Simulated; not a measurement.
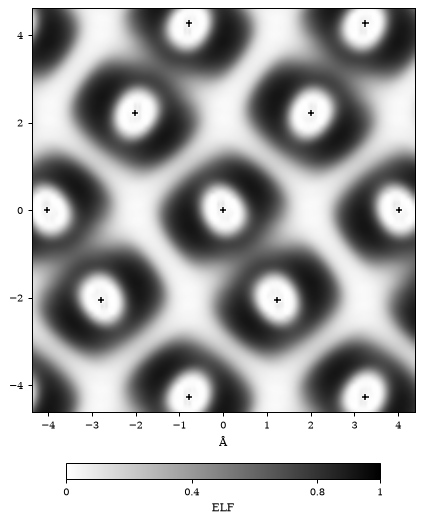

The electron localisation function on a plane through atoms (crosses mark nuclei in the plane).

Level of theory: DFT PBEsol, scalar-relativistic, plane waves, PAW.

Candidates:
A. PdBr$_{2}$, a = 12.75 Å, b = 4.16 Å, c = 6.45 Å, α = 90.00°, β = 100.98°, γ = 90.00°. Space group C2/c; a cell that goes back to a database of computed crystals (as listed there, or changed since), not necessarily the ambient phase.
B. Br, a = 7.20 Å, b = 4.02 Å, c = 8.53 Å, α = 90.00°, β = 90.00°, γ = 90.00°. Space group Cmce.

Q: Which system is this?

A: Candidate B: Br on the (100) plane of the conventional cell, which holds Br. Br–Br (2.40 Å): the ELF peaks at about 0.75 between the atoms.

Of two timed runs behind this (PBEsol cell relaxation; inputs of 4 to 6 atoms), the shorter took 50 s of wall time and the longer 3.9 min, on one thread of Arm Neoverse V1 or Arm Neoverse V2. The hosts were shared, and the program was a development build.
